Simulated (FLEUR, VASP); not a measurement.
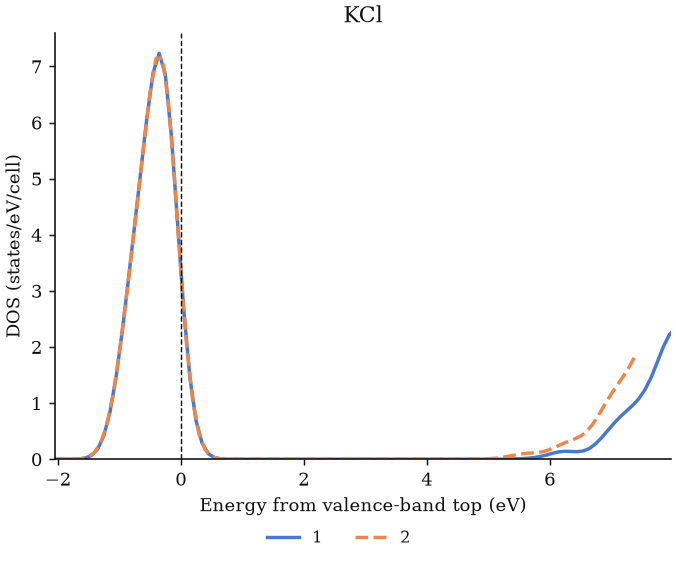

Total densities of states of rocksalt KCl, space group Fm-3m (No. 225), 2 atoms in the primitive cell (cubic a = 6.293 Å), by two methods on the same cell. The DOS curves are built from the levels of the k mesh with Gaussians 0.55 eV wide, which also blur the band edges; ripples of that width can come from the mesh. Each is counted from its own valence-band top.

Which curve is which? The methods: PBE (VASP), r2SCAN (FLEUR).

Answer. 1 is r2SCAN (FLEUR); 2 is PBE (VASP). r2SCAN (FLEUR) gives a gap of 5.70 eV and PBE (VASP) gives a gap of 5.19 eV.

Settings. r2SCAN (FLEUR): all-electron, no spin polarisation, no spin-orbit coupling, 7×7×7 k mesh, Fermi-Dirac smearing of 0.05 eV (FLEUR). PBE (VASP): VASP PAW PBE potentials, release 64 (K_sv, Cl), no spin polarisation, no spin-orbit coupling, 8×8×8 k mesh, 520 eV cutoff, Gaussian smearing of 0.02 eV (VASP 6.6.1).

Gaps are the smallest over all k points computed. The two runs differ in program as well. LDA, GGA and most meta-GGA functionals understate gaps. r2SCAN (FLEUR): the meta-GGA is that of a development version, with a GGA for the radial functions and cores and without core tails.

Wall times: r2SCAN band structure in FLEUR, 46 s on one thread of Arm Neoverse V2. The times give a sense of scale, and aren't a controlled comparison. The hosts were shared, so the times are rough.
